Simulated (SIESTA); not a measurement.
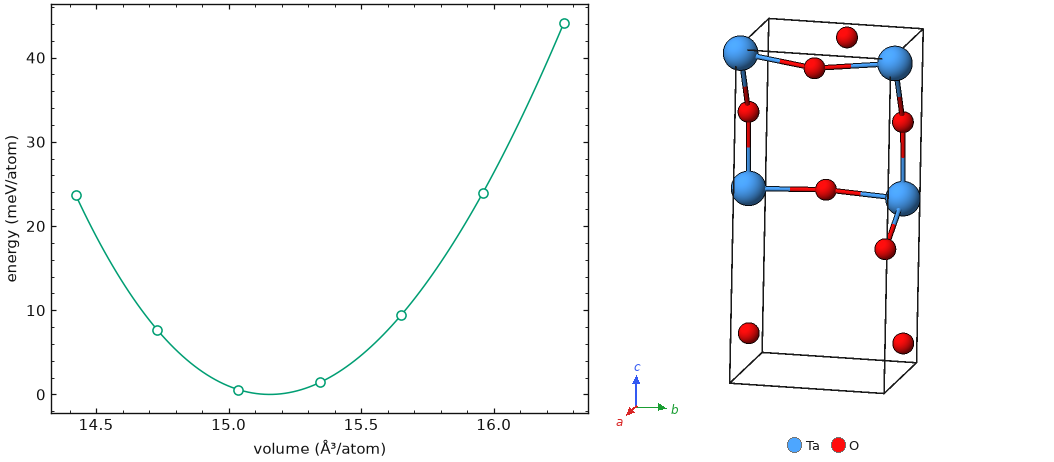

The figure shows the energy against volume for Ta₂O₅, space group P1 (No. 1). The conventional cell is drawn beside the plot.

Cell as given: a = 3.401 Å, b = 3.860 Å, c = 8.212 Å, α = 90.75°, β = 94.89°, γ = 90.12°; 7 atoms.

Computed with SIESTA 5.4.2: DFT in numerical atomic orbitals with pseudopotentials, no spin polarisation; energies at scaled volumes of the given cell, shape and fractions fixed, counted from the fit's minimum, third-order Birch-Murnaghan fit. Level: PBEsol.

- k mesh: 6×5×3
- occupations: Fermi–Dirac
- smearing width: 0.05 eV
- potentials: PseudoDojo 0.4 standard, converted to PSML, two zetas on semicore shells
- program settings: basis DZP, mesh cutoff 800 Ry

This calculation gives: equilibrium volume 15.15 Å³/atom and bulk modulus 197 GPa.

Now the level changes from PBEsol to LDA. How do these quantities change?

The equilibrium volume falls from 15.15 to 14.80 Å³/atom (−2.3 %) and the bulk modulus rises from 197 to 210 GPa (+6.6 %).

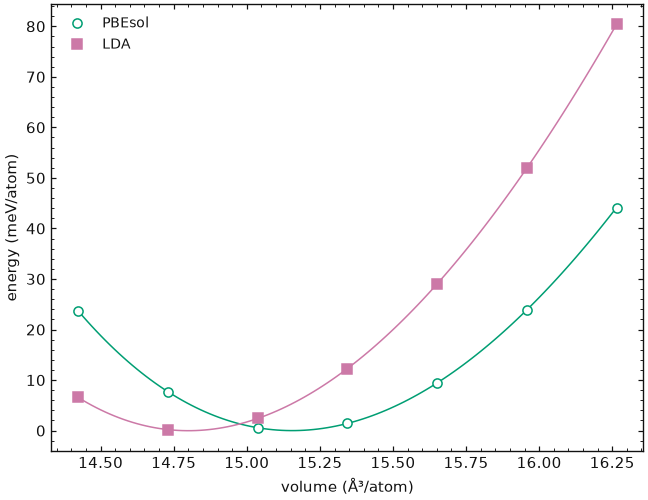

The two results together.

For both, limits of the calculation: mulliken charges of long orbitals; short basis over semicore shells; the atomic fractions, and in a volume scan the shape, are frozen while scaling, which makes layered, chain and framework solids too stiff.

V0 and the bulk modulus come from third-order Birch–Murnaghan fits.

Wall times with 7 atoms in the input: PBEsol single point (7 runs), 4.3 to 5.7 min each; LDA single point (7 runs), 4.4 to 6.1 min each; PBEsol equation of state, 35 min; LDA equation of state, 35 min. They ran on one thread of Intel Xeon at 2.5 GHz (Skylake/Cascade Lake). The times give a sense of scale, and aren't a controlled comparison. The hosts were shared, so the times are rough.
